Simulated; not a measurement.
Take the following structure.

```
Ti Al
1.0
     5.75534    0.00000    0.00000
    -2.87767    4.98427    0.00000
     0.00000    0.00000    4.65414
Ti Al
6 2
Direct
  0.83021 0.16979 0.25000
  0.66042 0.83021 0.75000
  0.83021 0.66042 0.25000
  0.16979 0.83021 0.75000
  0.33958 0.16979 0.25000
  0.16979 0.33958 0.75000
  0.33333 0.66667 0.25000
  0.66667 0.33333 0.75000
```

What does this file describe?

Answer. The solid is Ti3Al. Space group P6_3/mmc (No. 194), lattice primitive hexagonal. In the cell are 6 Ti, 2 Al, which makes 2 formula units. Around each Ti lie eight Ti and four Al in an anticuboctahedral arrangement (2.82 to 2.93 Å to Ti, 2.84 to 2.88 Å to Al). Each Al atom is coordinated by twelve Ti in an anticuboctahedral arrangement at 2.84 to 2.88 Å. The bonds build a three-dimensional framework.

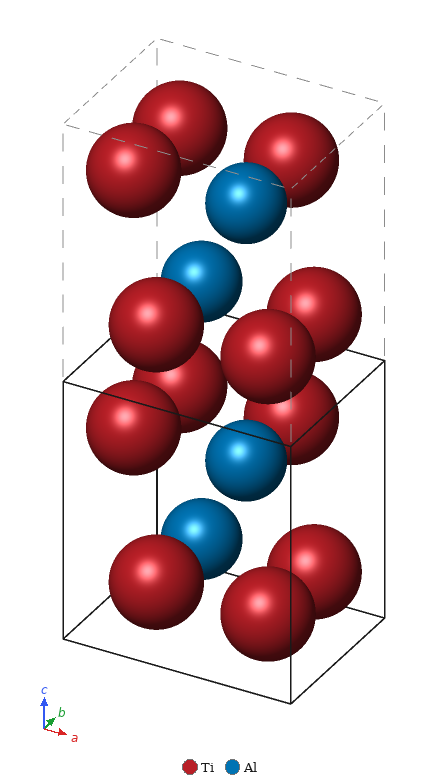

Structure drawing (spheres-only), viewed slightly off an axis. Solid lines give the conventional unit cell, repeated here 1×1×2 times. Colours: titanium red, aluminium blue.

The starting point was a structure as deposited in the Crystallography Open Database. Cell shown after relaxation with the program, DFT PBE, scalar-relativistic, plane waves, PAW.

A run of the PBE cell relaxation behind this (8 atoms in its input) took 37 s of wall time on 4 threads of Arm Neoverse V1, with a peak memory of 0.68 GiB. Command: `dft run input.yaml --threads 4 --pin off --max-ram 9216MiB --backend cpu --events-out ev --progress --plain --runs-dir out`. The host was shared, and the program was a development build.
